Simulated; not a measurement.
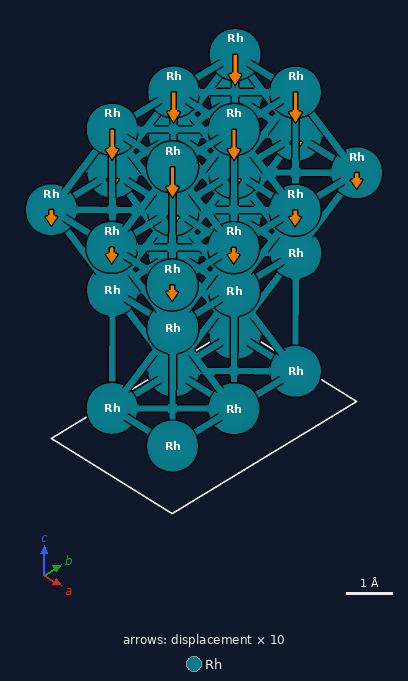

A constrained relaxation of a slab of composition Rh (cut from the Fm-3m phase). The starting structure is drawn; orange arrows show the displacements, magnified 10 times.

The picture is a ball-and-stick view of the 2 × 3 repeat of the cell, outlined in the plane, without the vacuum, seen from a free direction.

Case: clean slab, lower half held. The slab is the (1 1 1) face of Rh. 2 atoms are held fixed.

The calculation used DFT PBEsol, scalar-relativistic, plane waves, PAW.

Input
```yaml
crystal:
  lattice:
    - [2.6728587948, 0.0, 0.0]
    - [-1.3364293974, 2.314763617, 0.0]
    - [0.0, 0.0, 23.5471402018]
  atoms:
    - { symbol: Rh, position: [0.6666666667, 0.3333333333, 0.360978018] }
    - { symbol: Rh, position: [0.3333333333, 0.6666666667, 0.4536593393] }
    - { symbol: Rh, position: [0.0, 0.0, 0.5463406607] }
    - { symbol: Rh, position: [0.6666666667, 0.3333333333, 0.639021982] }
basis:
  ecutwfc: 420
kpoints:
  mp_grid: { grid: [12, 12, 1] }
hamiltonian:
  xc: pbesol
scf:
  occupations: { method: gaussian, width: 0.1 }
output:
  forces: true
  eigenvalues: true
  write_density: true
  write_potential: true
  elf: true
  volumetric_format: npy
relax:
  adjacent_minimum: "off"
  f_tol: 0.03
  max_steps: 70
  constraints: [{ sites: [0, 1] }]
efield:
  axis: 3
  dipole_correction: true
  ramp_width: 0.04
```

Run as
```bash
dft run input.yaml --threads 1 --pin off --max-ram 2560MiB --backend cpu --events-out ev --progress --plain --runs-dir out
```

Question: What did the optimiser do to the structure, and how much energy did it gain?

Answer: Over 2 accepted moves (3 points after the start) the energy falls by 13.2 meV per cell of the calculation. The largest force component left free by the constraints goes from 0.32 to 0.012 eV/Å. 1 step only repeated the SCF at the same geometry. The largest move is that of Rh4, 0.076 Å along the normal (−c). The cell doesn't change. Among the contacts that change: Rh2–Rh3 2.673 → 2.639 Å, Rh3–Rh4 2.673 → 2.645 Å.
